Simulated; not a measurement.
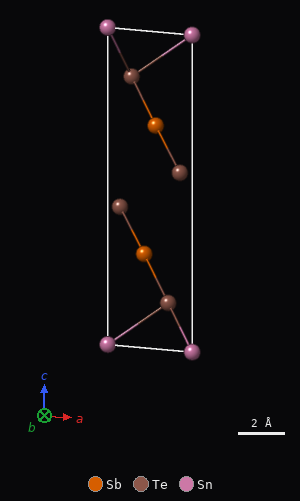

Starting frame of a dynamics run of a 7-atom cell of SnSb2Te4 (set up in R-3m). Style: ball-and-stick. Shown: the simulation cell, along the b axis. Bonds to atoms that aren't drawn are left out.

The calculation used an electronic-structure code, DFT, PAW plane waves, PBE.

Input
```yaml
crystal:
  lattice:
    - [4.32099375, 2.9e-07, 5.0e-08]
    - [-2.16049712, 3.74209021, -7.0e-08]
    - [-2.16049712, 1.24736347, 13.93545396]
  atoms:
    - { symbol: Sb, position: [0.432, 0.568, 0.296] }
    - { symbol: Sb, position: [0.568, 0.432, 0.704] }
    - { symbol: Te, position: [0.146, 0.854, 0.438] }
    - { symbol: Te, position: [0.854, 0.146, 0.562] }
    - { symbol: Sn, position: [0.0, 0.0, 0.0] }
    - { symbol: Te, position: [0.284, 0.716, 0.852] }
    - { symbol: Te, position: [0.716, 0.284, 0.148] }
kpoints:
  mp_grid: { grid: [4, 4, 1] }
magnetization:
  spin_polarized: false
scf:
  occupations: { method: fermi_dirac, width: 0.05 }
hamiltonian:
  pseudopotentials: { kind: paw }
  xc: pbe
basis:
  ecutwfc: 420
md:
  timestep: 2.0
  n_steps: 30
  ensemble: nve
  temperature: 100.0
  initial_velocities: maxwell_boltzmann
  seed: 214404
```

Run as
```bash
dft run input.yaml --threads 2 --pin off --max-ram 2560MiB --backend cpu --events-out ev --progress --plain --runs-dir out
```

> What does the trajectory do?

The mean temperature in the second half is 765 K (standard deviation 141 K). It is well above the start because potential energy is released as heat. The potential energy still changes at the end, so equilibrium isn't shown. The potential energy in the second half lies on average 73.7 meV per atom below the first frame. The first frame is far from relaxed (forces up to 2.3 eV/Å), so much of the motion is the structure settling. In the second half of the run the atoms are, in the root-mean-square, this far from where they began (common drift taken out): Te 0.14 Å, Sb 0.06 Å, Sn 0.02 Å. The run lasts only 60 fs, too short to tell vibration from diffusion.

Along the run (each row but the first and the last is the mean over the interval that it begins):

```json
{"time (fs)": "0.0", "potential energy (meV/atom)": "0.0", "T (K)": "100"}
{"time (fs)": "10.0", "potential energy (meV/atom)": "-12.8", "T (K)": "216"}
{"time (fs)": "20.0", "potential energy (meV/atom)": "-31.7", "T (K)": "386"}
{"time (fs)": "30.0", "potential energy (meV/atom)": "-53.9", "T (K)": "586"}
{"time (fs)": "40.0", "potential energy (meV/atom)": "-74.4", "T (K)": "771"}
{"time (fs)": "50.0", "potential energy (meV/atom)": "-88.9", "T (K)": "902"}
{"time (fs)": "60.0", "potential energy (meV/atom)": "-93.9", "T (K)": "947"}
```

The paths of the atoms, magnified 2 times:

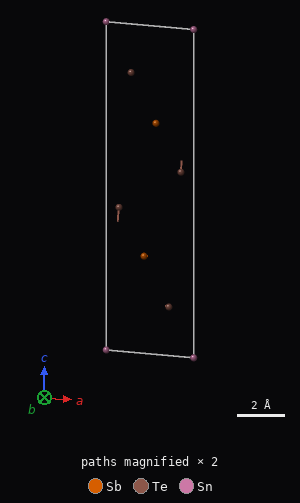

The run took 84 s on 2 threads of Arm Neoverse V2 (shared host), peak memory 0.6 GiB.
